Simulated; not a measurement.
# Energy of Ge along a strain of the cell

System: Ge (R-3, 8 atoms in the cell).
Method: DFT LDA, scalar-relativistic, plane waves, PAW, PAW set soft_1, no spin polarisation.

The 6 runs differ only in the geometry, by a strain of the cell at fixed fractional positions. Against run 4, the strain is εxx = 0.86 η, εyy = 0.86 η and εzz = η. The structure derives from a Materials Project entry.

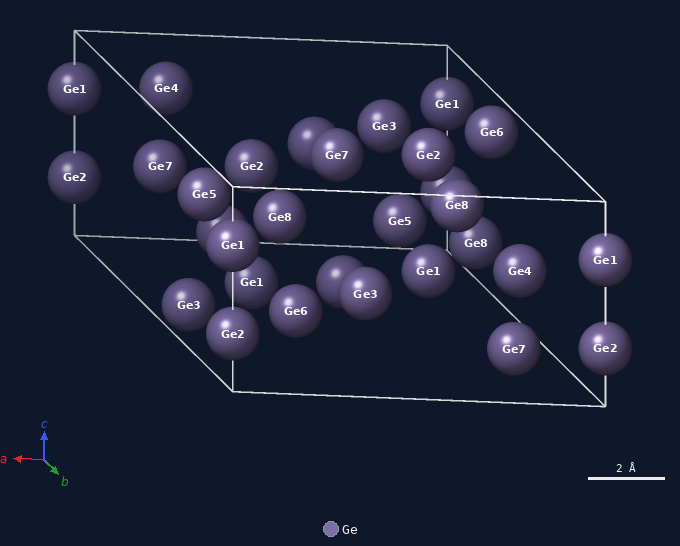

Figure 1. The structure of run 4 (spheres-only view of the cell 3 times as large as that of the calculation, set on its symmetry axes, seen at an oblique angle; atoms are numbered from 1 in the order of the input).

**Input of run 4**
```yaml
crystal:
  lattice:
    - [4.9289, 2.8457017418, 2.029]
    - [-4.9289, 2.8457017418, 2.029]
    - [0.0, -5.6914034836, 2.029]
  atoms:
    - { symbol: Ge, position: [0.7160372198, 0.7160372198, 0.7160372198] }
    - { symbol: Ge, position: [0.2839627802, 0.2839627802, 0.2839627802] }
    - { symbol: Ge, position: [0.0289443365, 0.7253625346, 0.5322921793] }
    - { symbol: Ge, position: [0.5322921793, 0.0289443365, 0.7253625346] }
    - { symbol: Ge, position: [0.7253625346, 0.5322921793, 0.0289443365] }
    - { symbol: Ge, position: [0.9710556635, 0.2746374654, 0.4677078207] }
    - { symbol: Ge, position: [0.4677078207, 0.9710556635, 0.2746374654] }
    - { symbol: Ge, position: [0.2746374654, 0.4677078207, 0.9710556635] }
basis:
  ecutwfc: 420
kpoints:
  mp_grid: { grid: [9, 9, 9] }
hamiltonian:
  xc: lda
  pseudopotentials: { kind: paw, paw: { folder: soft_1 } }
scf:
  occupations: { method: gaussian, width: 0.15 }
output:
  forces: true
  stress: true
  eigenvalues: true
```

Command:
```bash
dft run input.yaml --threads 4 --pin off --max-ram 8192MiB --backend cpu --events-out ev --progress --plain --runs-dir out
```

Run 5 differs from it as follows:
```diff
-    - [4.9289, 2.8457017418, 2.029]
-    - [-4.9289, 2.8457017418, 2.029]
-    - [0.0, -5.6914034836, 2.029]
+    - [5.0265, 2.9020511281, 2.0754666667]
+    - [-5.0265, 2.9020511281, 2.0754666667]
+    - [0.0, -5.8041022562, 2.0754666667]
```

**Results, with one run withheld**

```tsv
run	strain parameter η (%)	free energy per atom, from the lowest run given (meV)	pressure (GPa)
1	−6.8704	86.69	13.45
2	−4.5804	18.62	5.60
3	−2.2901	0.00	−0.13
4	0.0000	20.13	−4.24
5	2.2901	?	?
6	4.5803	143.98	−9.11
```

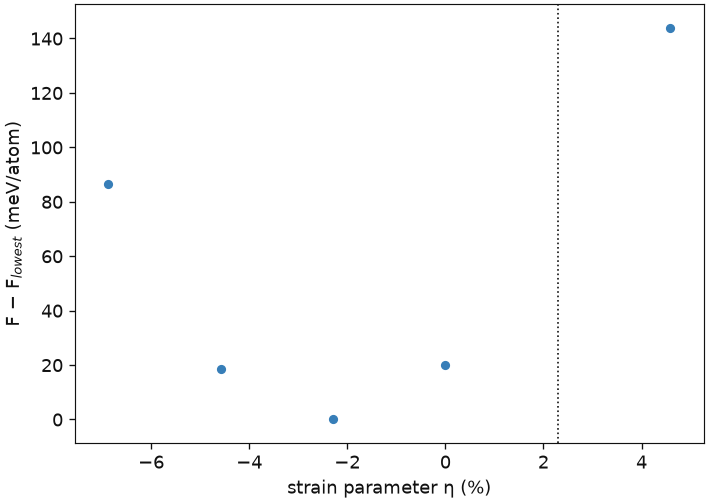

Figure 2. Free energy per atom of the runs given; the dotted line marks run 5.

What should run 5 give?

A cubic polynomial in the coordinate, fitted to the 5 runs given, misses them by at most 0.27 meV per atom. With x = η + 1.8321, it reads F = 0.95333 + 4.3582 x + 3.6059 x² − 0.12593 x³ (meV per atom). At run 5 it gives 71.37 meV per atom, and the run itself gives 70.44. The fit has its minimum at η = −2.4184 %.

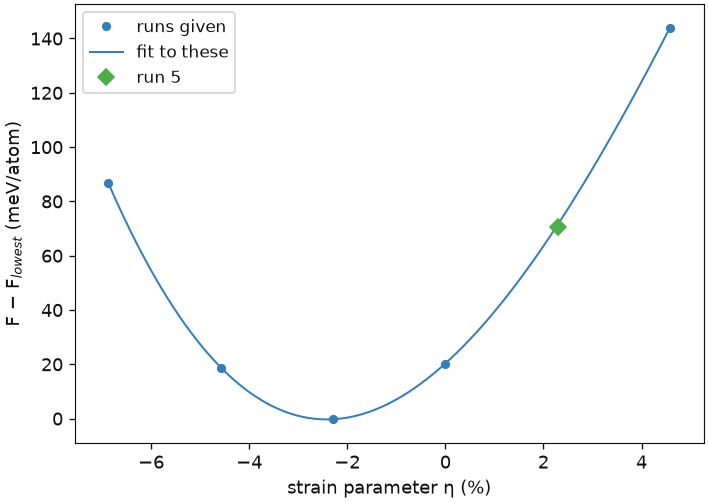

Figure 3. The fit and the withheld run.

**Output, shortened to warnings, some set-up lines, iterations and results (run 5)**
```
Warning: [file] the record states the generating functional pbe (its physics header spells it `PBE`), which answers neither for hamiltonian.xc's functional nor for the lda family's — results may be inconsistent (PPs are generated against a specific XC)
Basis set: ecut = 420 eV, 3529 PW (Γ)
Symmetry: 6 space group operations
k-points: 125 of 729
Initial density: superposition of atomic densities (chi_scale 0.1, normalization cell)
[...]
SCF iter   1: F=—  HF=-33724.525201 eV  |F-HF|=—  |Δ(HF+E_count)|=         —  Δρ=2.69e-2  dr2=1.20e0  ethr=3.10e-3  ⟨swp⟩=5.8  Hψ=30174  notcnv=0
SCF iter   2: F=—  HF=-33724.381331 eV  |F-HF|=—  |Δ(HF+E_count)|=   1.44e-1  Δρ=1.74e-2  dr2=5.50e-1  ethr=1.07e-3  ⟨swp⟩=1.0  Hψ=9881  notcnv=0  defer=36
SCF iter   3: F=—  HF=-33724.264328 eV  |F-HF|=—  |Δ(HF+E_count)|=   1.17e-1  Δρ=2.41e-3  dr2=1.95e-2  ethr=4.91e-4  ⟨swp⟩=2.0  Hψ=10387  notcnv=0  defer=36
SCF iter   4: F=—  HF=-33724.257978 eV  |F-HF|=—  |Δ(HF+E_count)|=   6.35e-3  Δρ=1.55e-3  dr2=6.42e-3  ethr=1.74e-5  ⟨swp⟩=2.2  Hψ=13919  notcnv=0  defer=36
SCF iter   5: F=—  HF=-33724.256889 eV  |F-HF|=—  |Δ(HF+E_count)|=   1.09e-3  Δρ=4.22e-4  dr2=4.92e-4  ethr=5.73e-6  ⟨swp⟩=2.0  Hψ=14909  notcnv=0  defer=36
SCF iter   6: F=—  HF=-33724.256752 eV  |F-HF|=—  |Δ(HF+E_count)|=   1.37e-4  Δρ=1.04e-4  dr2=5.23e-5  ethr=4.39e-7  ⟨swp⟩=2.0  Hψ=14907  notcnv=0  defer=36
SCF iter   7: F=—  HF=-33724.256776 eV  |F-HF|=—  |Δ(HF+E_count)|=   2.35e-5  Δρ=3.75e-5  dr2=5.39e-6  ethr=4.67e-8  ⟨swp⟩=2.6  Hψ=13635  notcnv=0  defer=415
SCF iter   8: F=—  HF=-33724.256775 eV  |F-HF|=—  |Δ(HF+E_count)|=   1.09e-6  Δρ=1.17e-5  dr2=5.17e-7  ethr=4.82e-9  ⟨swp⟩=2.3  Hψ=14153  notcnv=0  defer=433
SCF iter   9: F=—  HF=-33724.256775 eV  |F-HF|=—  |Δ(HF+E_count)|=   1.15e-7  Δρ=6.13e-6  dr2=7.22e-8  ethr=8.93e-11  ⟨swp⟩=9.7  Hψ=39748  notcnv=0
SCF iter  10: F=-33724.256774 eV  HF=-33724.256774 eV  |F-HF|=5.82e-11  |Δ(HF+E_count)|=   9.38e-8  Δρ=2.82e-6  dr2=1.26e-8  ethr=6.45e-11  ⟨swp⟩=4.0  Hψ=24736  notcnv=0
SCF 1 converged in 10 iterations: F = -33724.256774 eV  dr2 = 1.26e-8
SCF converged after 10 iterations
Free energy (F): -33724.256774 eV
Harris-Foulkes:  -33724.256774 eV  (|F-HF|=5.82e-11)
Internal energy: -33724.240670 eV  (E = F + TS)
E sigma→0 (E₀):  -33724.248722 eV
Entropy (-TS):   -0.016104 eV (-2.013 meV/atom)
Fermi energy:    7.915204 eV
--- Per-component energies (eV) ---
  E_band       = -1243.815226
  E_kinetic    = 734.724046
  E_local      = -17450.285968  (includes V_loc(G=0)·N_el)
  E_nonlocal   = 1754.714912
  E_hartree    = 8287.591272
  E_xc         = -567.825124
  E_vxc        = -520.033452  (∫ρ·V_xc dr)
  E_paw        = -15462.528010  (= ΣΔE_a)
  E_vpaw       = -2338.116725  (= ΣTr[D̂ρ^β])
  E_aug_tail   = 0.000093  (compensation charges beyond the density's cutoff)
  E_ewald      = -11035.898503
  E_core_change = 15.266612  (= ΣΔE_core)
  E_smearing   = -0.016104  (= −TS)
  E_closure    = -0.000000  (closes the sum)
  Σ components = -33724.256774   (vs F -33724.256774, Δ=0.00e0)
--- Forces (eV/Å), atoms counted from 1 ---
  atom   1  Ge     0.00000000    -0.00000000    -0.50002802
  atom   2  Ge    -0.00000000     0.00000000     0.50002802
  atom   3  Ge     0.18764064     0.04472197    -0.20517282
  atom   4  Ge    -0.13255068     0.14014058    -0.20517282
  atom   5  Ge    -0.05508996    -0.18486254    -0.20517282
  atom   6  Ge    -0.18764064    -0.04472197     0.20517282
  atom   7  Ge     0.13255068    -0.14014058     0.20517282
  atom   8  Ge     0.05508996     0.18486254     0.20517282
  max |Σ_I F_I| component: 2.78e-17 eV/Å
--- Stress (GPa, compression-positive) ---
       -5.912140       0.000000      -0.000000
       -0.000000      -5.912140      -0.000000
       -0.000000      -0.000000      -9.586492
  P = ⅓ Tr σ = -7.1369 GPa (-71.369 kbar)
```

The program warns: the PAW datasets were made with another functional.

Cost: 6 timed runs behind this (LDA single point; inputs of 8 atoms) needed 6 to 47 s of wall time each (median 7.4 s), on 4 threads of AMD EPYC 9R45 (Zen 5) or Arm Neoverse N1. The hosts were shared, so the times are rough. The program was a development build.
